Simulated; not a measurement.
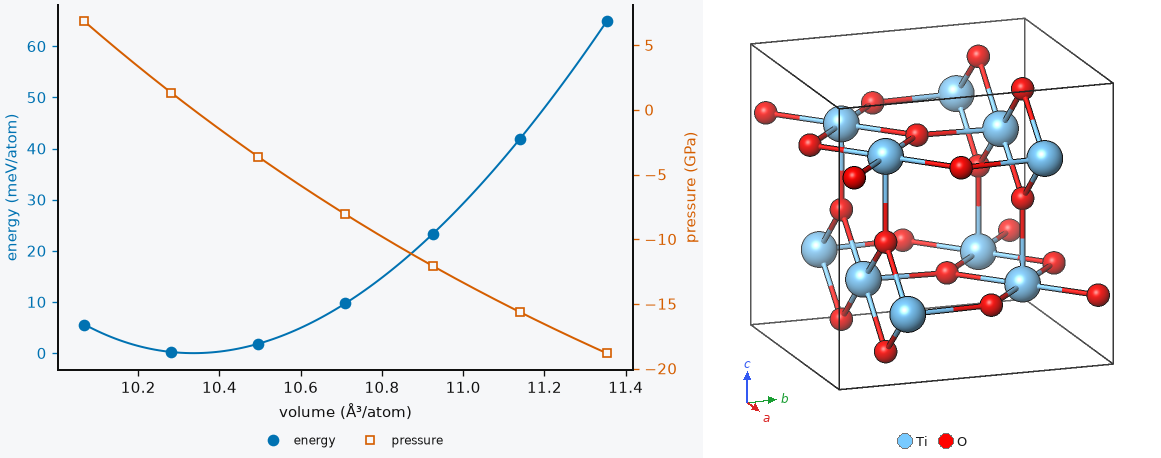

Caption: Energy and pressure against volume for TiO₂, space group Imma (No. 74). The conventional cell is drawn beside the plot.

A third-order Birch–Murnaghan fit gives V0 = 10.34 Å³/atom, B0 = 246 GPa and B′ = 4.4. The energy is 5.60 meV/atom at volume 10.07 Å³/atom and 64.85 meV/atom at 11.35 Å³/atom; the lowest computed point is at volume 10.28 Å³/atom (0.23 meV/atom). The pressure falls from 6.83 GPa at volume 10.07 Å³/atom to −18.81 GPa at 11.35 Å³/atom, and changes sign near 10.34 Å³/atom.

Computed with an electronic-structure code: plane-wave DFT, no spin polarisation; energies at scaled volumes of the given cell, shape and fractions fixed, counted from the fit's minimum, third-order Birch-Murnaghan fit. Level: PBEsol.

k mesh 6×6×6; occupations Fermi–Dirac; smearing width 0.05 eV; potentials built-in PAW; wave cutoff 420 eV; density cutoff 1680 eV.

Starting cell:
```yaml
crystal:
  lattice:
    - [-2.97316, 3.28737, 3.28740]
    - [2.97316, -3.28737, 3.28740]
    - [2.97316, 3.28737, -3.28740]
  atoms:
    - { symbol: Ti, position: [0.00000, 0.50000, 0.00000] }
    - { symbol: Ti, position: [0.00000, 0.00000, 0.50000] }
    - { symbol: Ti, position: [0.49524, 0.24524, 0.25000] }
    - { symbol: Ti, position: [0.50475, 0.75475, 0.75000] }
    - { symbol: O, position: [0.69508, 0.69523, 0.50015] }
    - { symbol: O, position: [0.69508, 0.19493, 0.99985] }
    - { symbol: O, position: [0.80452, 0.74962, 0.05490] }
    - { symbol: O, position: [0.19472, 0.74962, 0.44510] }
    - { symbol: O, position: [0.80528, 0.25038, 0.55490] }
    - { symbol: O, position: [0.30492, 0.80507, 0.00015] }
    - { symbol: O, position: [0.19548, 0.25038, 0.94510] }
    - { symbol: O, position: [0.30492, 0.30477, 0.49985] }
```

Keep in mind: the atomic fractions, and in a volume scan the shape, are frozen while scaling, which makes layered, chain and framework solids too stiff.

Run time: the PBEsol equation of state behind this (12 atoms in its input) took 50 s of wall time on 4 threads of Arm Neoverse V1. The host was shared, and the program was a development build.
